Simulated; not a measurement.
# What a change does: single-point calculation on CoSi

System: CoSi (16 atoms in the cell).
Method of run A: DFT, PBE, plane waves, PAW, no spin polarisation.

The structure derives from an entry of the Crystallography Open Database. Text and figures count atoms from 1; the logs count them from 0 in places.

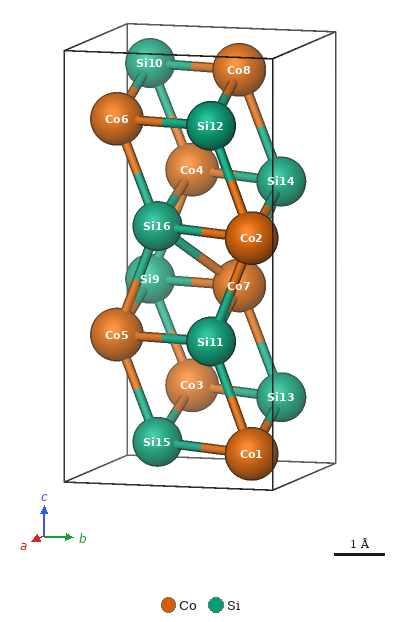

Fig. 1: The structure (ball-and-stick view of the cell of the calculation, seen slightly off an axis; atoms are numbered from 1 in the order of the input). An atom can appear more than once, as a periodic image. Near neighbours in the periodic cell (some may lie outside the picture): Co has 7 Si at 2.32 to 2.43 Å; Si has 7 Co at 2.32 to 2.43 Å.

**Input, run A**
```yaml
crystal:
  lattice:
    - [0.0, -4.4308490675, 0.0]
    - [0.0, 0.0, -4.4308490675]
    - [8.861698135, 0.0, 0.0]
  atoms:
    - { symbol: Co, position: [0.8549810878, 0.8549810878, 0.0725094561] }
    - { symbol: Co, position: [0.8549810878, 0.8549810878, 0.5725094561] }
    - { symbol: Co, position: [0.1450189122, 0.3549810878, 0.1774905439] }
    - { symbol: Co, position: [0.1450189122, 0.3549810878, 0.6774905439] }
    - { symbol: Co, position: [0.6450189122, 0.1450189122, 0.3225094561] }
    - { symbol: Co, position: [0.6450189122, 0.1450189122, 0.8225094561] }
    - { symbol: Co, position: [0.3549810878, 0.6450189122, 0.4274905439] }
    - { symbol: Co, position: [0.3549810878, 0.6450189122, 0.9274905439] }
    - { symbol: Si, position: [0.1568402896, 0.1568402896, 0.4215798552] }
    - { symbol: Si, position: [0.1568402896, 0.1568402896, 0.9215798552] }
    - { symbol: Si, position: [0.8431597104, 0.6568402896, 0.3284201448] }
    - { symbol: Si, position: [0.8431597104, 0.6568402896, 0.8284201448] }
    - { symbol: Si, position: [0.3431597104, 0.8431597104, 0.1715798552] }
    - { symbol: Si, position: [0.3431597104, 0.8431597104, 0.6715798552] }
    - { symbol: Si, position: [0.6568402896, 0.3431597104, 0.0784201448] }
    - { symbol: Si, position: [0.6568402896, 0.3431597104, 0.5784201448] }
basis:
  ecutwfc: 420
kpoints:
  mp_grid: { grid: [9, 9, 5] }
hamiltonian:
  xc: pbe
scf:
  occupations: { method: gaussian, width: 0.15 }
  convergence: { dr2_threshold: 1.0e-11 }
output:
  forces: true
  eigenvalues: true
  stress: true
```

Launched with:
```bash
dft run input.yaml --threads 2 --pin off --max-ram 5120MiB --backend cpu --events-out ev --progress --plain --runs-dir out
```

Hardware: 2 threads of Intel Xeon (Granite Rapids), 32 GiB of memory available, shared host.

**Output, shortened to warnings, some set-up lines, iterations and results (run A)**
```
Basis set: ecut = 420 eV, 3429 PW (Γ), exchange–correlation on 60×60×120 points (8 copies of the dense FFT grid, shifted against one another)
Symmetry: 8 space group operations
k-points: 75 of 405 (time reversal used)
Initial density: superposition of atomic densities (neutral atoms: chi_scale 0, normalization atom), corrected by the library's trained network
[...]
SCF iter   1: F=—  HF=-46105.400867 eV  |F-HF|=—  |Δ(HF+E_count)|=         —  Δρ=6.87e-3  dr2=1.74e-2  ethr=1.77e-3  ⟨swp⟩=6.1  Hψ=28980  notcnv=0  defer=6
SCF iter   2: F=—  HF=-46105.395819 eV  |F-HF|=—  |Δ(HF+E_count)|=   5.05e-3  Δρ=2.94e-3  dr2=4.03e-3  ethr=1.03e-5  ⟨swp⟩=2.0  Hψ=12341  notcnv=0  defer=6
SCF iter   3: F=—  HF=-46105.395414 eV  |F-HF|=—  |Δ(HF+E_count)|=   4.05e-4  Δρ=8.79e-4  dr2=5.40e-4  ethr=2.40e-6  ⟨swp⟩=2.0  Hψ=9445  notcnv=0  defer=6
SCF iter   4: F=—  HF=-46105.395449 eV  |F-HF|=—  |Δ(HF+E_count)|=   3.49e-5  Δρ=2.91e-4  dr2=6.58e-5  ethr=3.21e-7  ⟨swp⟩=2.0  Hψ=9408  notcnv=0  defer=6
SCF iter   5: F=—  HF=-46105.395957 eV  |F-HF|=—  |Δ(HF+E_count)|=   5.08e-4  Δρ=4.89e-5  dr2=3.40e-6  ethr=3.91e-8  ⟨swp⟩=2.0  Hψ=9494  notcnv=0  defer=6
SCF iter   6: F=—  HF=-46105.395933 eV  |F-HF|=—  |Δ(HF+E_count)|=   2.35e-5  Δρ=1.27e-5  dr2=2.47e-7  ethr=2.02e-9  ⟨swp⟩=2.1  Hψ=9224  notcnv=0  defer=6
SCF iter   7: F=—  HF=-46105.395933 eV  |F-HF|=—  |Δ(HF+E_count)|=   3.11e-8  Δρ=3.91e-6  dr2=2.03e-8  ethr=1.47e-10  ⟨swp⟩=2.0  Hψ=9645  notcnv=0  defer=6
SCF iter   8: F=—  HF=-46105.395933 eV  |F-HF|=—  |Δ(HF+E_count)|=   2.18e-9  Δρ=6.82e-7  dr2=4.72e-10  ethr=1.21e-11  ⟨swp⟩=2.0  Hψ=9756  notcnv=0  defer=6
SCF iter   9: F=—  HF=-46105.395933 eV  |F-HF|=—  |Δ(HF+E_count)|=  6.55e-11  Δρ=2.91e-7  dr2=9.04e-11  ethr=1.00e-12  ⟨swp⟩=1.0  Hψ=6924  notcnv=0  defer=6
SCF iter  10: F=-46105.395933 eV  HF=-46105.395933 eV  |F-HF|=5.82e-11  |Δ(HF+E_count)|=  2.18e-11  Δρ=4.29e-8  dr2=2.06e-12  ethr=1.00e-12  ⟨swp⟩=8.4  Hψ=40141  notcnv=0
SCF 1 converged in 10 iterations: F = -46105.395933 eV  dr2 = 2.06e-12
SCF converged after 10 iterations
Free energy (F): -46105.395933 eV
Harris-Foulkes:  -46105.395933 eV  (|F-HF|=5.82e-11)
Internal energy: -46105.360818 eV  (E = F + TS)
E sigma→0 (E₀):  -46105.378375 eV
Entropy (-TS):   -0.035116 eV (-2.195 meV/atom)
Fermi energy:    16.731573 eV
--- Per-component energies (eV) ---
  E_band       = -1892.350666
  E_kinetic    = 4021.404016
  E_local      = -28418.229656  (includes V_loc(G=0)·N_el)
  E_nonlocal   = 3842.171091
  E_hartree    = 12334.876757
  E_xc         = -1739.345007
  E_vxc        = -2051.147866  (∫ρ·V_xc dr)
  E_paw        = -16237.106080  (= ΣΔE_a)
  E_vpaw       = -3956.302371  (= ΣTr[D̂ρ^β])
  E_aug_tail   = 0.000708  (compensation charges beyond the density's cutoff)
  E_ewald      = -19909.132647
  E_smearing   = -0.035116  (= −TS)
  E_closure    = -0.000000  (closes the sum)
  Σ components = -46105.395933   (vs F -46105.395933, Δ=0.00e0)
--- Forces (eV/Å), atoms counted from 1 ---
  atom   1  Co    -0.00096635    -0.00096162    -0.00094387
  atom   2  Co    -0.00096635    -0.00096162    -0.00094387
  atom   3  Co     0.00096635     0.00096162    -0.00094387
  atom   4  Co     0.00096635     0.00096162    -0.00094387
  atom   5  Co    -0.00096635     0.00096162     0.00094387
  atom   6  Co    -0.00096635     0.00096162     0.00094387
  atom   7  Co     0.00096635    -0.00096162     0.00094387
  atom   8  Co     0.00096635    -0.00096162     0.00094387
  atom   9  Si     0.00038814     0.00037012     0.00036051
  atom  10  Si     0.00038814     0.00037012     0.00036051
  atom  11  Si    -0.00038814    -0.00037012     0.00036051
  atom  12  Si    -0.00038814    -0.00037012     0.00036051
  atom  13  Si     0.00038814    -0.00037012    -0.00036051
  atom  14  Si     0.00038814    -0.00037012    -0.00036051
  atom  15  Si    -0.00038814     0.00037012    -0.00036051
  atom  16  Si    -0.00038814     0.00037012    -0.00036051
  max |Σ_I F_I| component: 2.60e-17 eV/Å
--- Stress (GPa, compression-positive) ---
       -0.013296       0.000000       0.000000
        0.000000      -0.014056       0.000000
        0.000000       0.000000      -0.013868
  P = ⅓ Tr σ = -0.0137 GPa (-0.137 kbar)
```

The input of run B differs as follows (lines with − go, lines with + come):
```diff
-  convergence: { dr2_threshold: 1.0e-11 }
+  write_density: true
+  write_potential: true
+  elf: true
+  volumetric_format: npy
```

Predict how the results change.

Both reach the same energy, so the change doesn't alter the result. The SCF takes 7 iterations against 10.

**Output, shortened to warnings, some set-up lines, iterations and results (run B)**
```
Basis set: ecut = 420 eV, 3429 PW (Γ), exchange–correlation on 60×60×120 points (8 copies of the dense FFT grid, shifted against one another)
Symmetry: 8 space group operations
k-points: 75 of 405 (time reversal used)
Initial density: superposition of atomic densities (neutral atoms: chi_scale 0, normalization atom), corrected by the library's trained network
[...]
SCF iter   1: F=—  HF=-46105.400867 eV  |F-HF|=—  |Δ(HF+E_count)|=         —  Δρ=6.87e-3  dr2=1.74e-2  ethr=1.77e-3  ⟨swp⟩=6.1  Hψ=28980  notcnv=0  defer=6
SCF iter   2: F=—  HF=-46105.395819 eV  |F-HF|=—  |Δ(HF+E_count)|=   5.05e-3  Δρ=2.94e-3  dr2=4.03e-3  ethr=1.03e-5  ⟨swp⟩=2.0  Hψ=12341  notcnv=0  defer=6
SCF iter   3: F=—  HF=-46105.395414 eV  |F-HF|=—  |Δ(HF+E_count)|=   4.05e-4  Δρ=8.79e-4  dr2=5.40e-4  ethr=2.40e-6  ⟨swp⟩=2.0  Hψ=9445  notcnv=0  defer=6
SCF iter   4: F=—  HF=-46105.395449 eV  |F-HF|=—  |Δ(HF+E_count)|=   3.49e-5  Δρ=2.91e-4  dr2=6.58e-5  ethr=3.21e-7  ⟨swp⟩=2.0  Hψ=9408  notcnv=0  defer=6
SCF iter   5: F=—  HF=-46105.395934 eV  |F-HF|=—  |Δ(HF+E_count)|=   4.85e-4  Δρ=4.89e-5  dr2=3.40e-6  ethr=3.91e-8  ⟨swp⟩=2.0  Hψ=9494  notcnv=0  defer=6
SCF iter   6: F=—  HF=-46105.395933 eV  |F-HF|=—  |Δ(HF+E_count)|=   6.70e-7  Δρ=1.27e-5  dr2=2.47e-7  ethr=2.03e-9  ⟨swp⟩=2.1  Hψ=9252  notcnv=0  defer=6
SCF iter   7: F=-46105.395933 eV  HF=-46105.395933 eV  |F-HF|=2.17e-8  |Δ(HF+E_count)|=   3.12e-8  Δρ=3.86e-6  dr2=1.98e-8  ethr=5.95e-11  ⟨swp⟩=11.5  Hψ=50798  notcnv=0
SCF 1 converged in 7 iterations: F = -46105.395933 eV  dr2 = 1.98e-8
SCF converged after 7 iterations
Free energy (F): -46105.395933 eV
Harris-Foulkes:  -46105.395933 eV  (|F-HF|=2.17e-8)
Internal energy: -46105.360818 eV  (E = F + TS)
E sigma→0 (E₀):  -46105.378376 eV
Entropy (-TS):   -0.035115 eV (-2.195 meV/atom)
Fermi energy:    16.731603 eV
--- Per-component energies (eV) ---
  E_band       = -1892.346463
  E_kinetic    = 4021.404064
  E_local      = -28418.194625  (includes V_loc(G=0)·N_el)
  E_nonlocal   = 3842.161773
  E_hartree    = 12334.846955
  E_xc         = -1739.346034
  E_vxc        = -2051.149190  (∫ρ·V_xc dr)
  E_paw        = -16237.101011  (= ΣΔE_a)
  E_vpaw       = -3956.291848  (= ΣTr[D̂ρ^β])
  E_aug_tail   = 0.000708  (compensation charges beyond the density's cutoff)
  E_ewald      = -19909.132647
  E_smearing   = -0.035115  (= −TS)
  E_closure    = 0.000000  (closes the sum)
  Σ components = -46105.395933   (vs F -46105.395933, Δ=0.00e0)
--- Forces (eV/Å), atoms counted from 1 ---
  atom   1  Co    -0.00096232    -0.00095892    -0.00094077
  atom   2  Co    -0.00096232    -0.00095892    -0.00094077
  atom   3  Co     0.00096232     0.00095892    -0.00094077
  atom   4  Co     0.00096232     0.00095892    -0.00094077
  atom   5  Co    -0.00096232     0.00095892     0.00094077
  atom   6  Co    -0.00096232     0.00095892     0.00094077
  atom   7  Co     0.00096232    -0.00095892     0.00094077
  atom   8  Co     0.00096232    -0.00095892     0.00094077
  atom   9  Si     0.00039199     0.00037440     0.00036387
  atom  10  Si     0.00039199     0.00037440     0.00036387
  atom  11  Si    -0.00039199    -0.00037440     0.00036387
  atom  12  Si    -0.00039199    -0.00037440     0.00036387
  atom  13  Si     0.00039199    -0.00037440    -0.00036387
  atom  14  Si     0.00039199    -0.00037440    -0.00036387
  atom  15  Si    -0.00039199     0.00037440    -0.00036387
  atom  16  Si    -0.00039199     0.00037440    -0.00036387
  max |Σ_I F_I| component: 2.91e-17 eV/Å
--- Stress (GPa, compression-positive) ---
       -0.013500       0.000000      -0.000000
        0.000000      -0.014263       0.000000
       -0.000000       0.000000      -0.014071
  P = ⅓ Tr σ = -0.0139 GPa (-0.139 kbar)
```

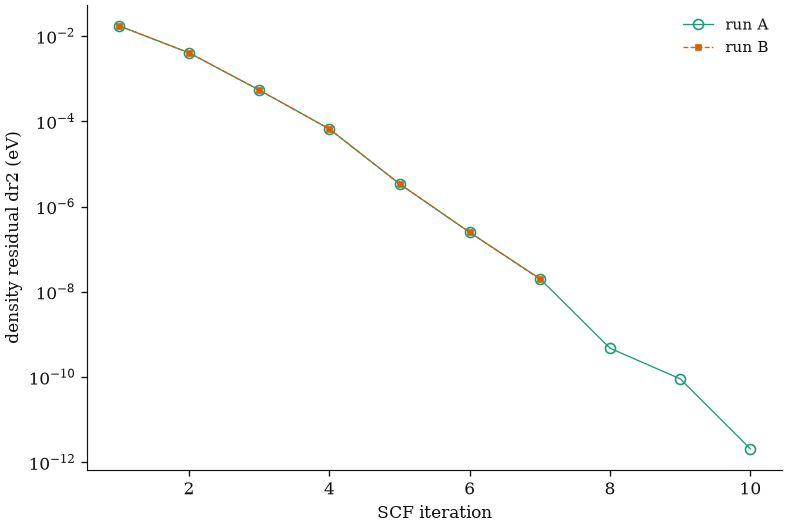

Fig. 2: Convergence of the two runs: density residual dr2 against the SCF iteration. Run A takes 10 iterations in all, and run B takes 7.

**The two runs side by side**

| quantity | run A | run B |
| --- | --- | --- |
| outcome | converged | converged |
| free energy per atom (eV) | −2881.5872 | −2881.5872 |
| energy per atom, smearing taken to zero (eV) | −2881.5861 | −2881.5861 |
| gap on the mesh (eV) | 0.00 | 0.00 |
| pressure (GPa) | −0.01 | −0.01 |
| largest force (eV/Å) | 0.002 | 0.002 |
| SCF iterations | 10 | 7 |
| irreducible k-points | 75 | 75 |
| plane waves at Γ | 3429 | 3429 |
| wall time (shared host) | 46 s | 51 s |

For both runs: The run has no spin polarisation, so a magnetic state may lie lower.
